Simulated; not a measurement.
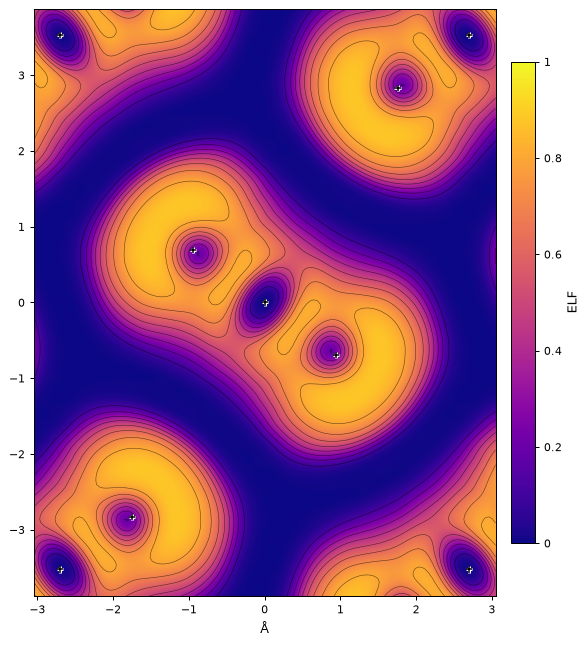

The electron localisation function on a plane through atoms (crosses mark nuclei in the plane).

Theory: DFT PBE, scalar-relativistic, plane waves, PAW.

Candidates:
A. Pt₁₆NO (slab), a = 5.61 Å, b = 5.61 Å, c = 27.04 Å, α = 90.00°, β = 90.00°, γ = 120.00°. Relaxed with some atoms or directions held in place (force components of up to 0.4 eV/Å remain); computed without spin polarisation.
B. KCl, a = 3.83 Å, b = 3.83 Å, c = 3.83 Å, α = 90.00°, β = 90.00°, γ = 90.00°. Space group Pm-3m.
C. CO₂, a = 6.00 Å, b = 5.40 Å, c = 7.05 Å, α = 90.00°, β = 90.00°, γ = 90.00°. Space group Cmce; a cell that goes back to a database of computed crystals (as listed there, or changed since), not necessarily the ambient phase.

**Which system is this?**

Candidate C: CO₂ on the (100) plane of the conventional cell, which holds C and O. C–O (1.17 Å): the ELF peaks at about 0.80 between the atoms (inside overlapping PAW spheres, so only a guide) (a short, multiple covalent bond).

Wall times: PBE cell relaxation (2 runs, 2 to 6 atoms), 9 s to 1.7 min each on 1 to 2 threads; PBE relaxation (18 atoms), 5.4 min on 4 threads. They ran on Arm Neoverse N1. The times give a sense of scale, and aren't a controlled comparison. The hosts were shared, and the program was a development build.
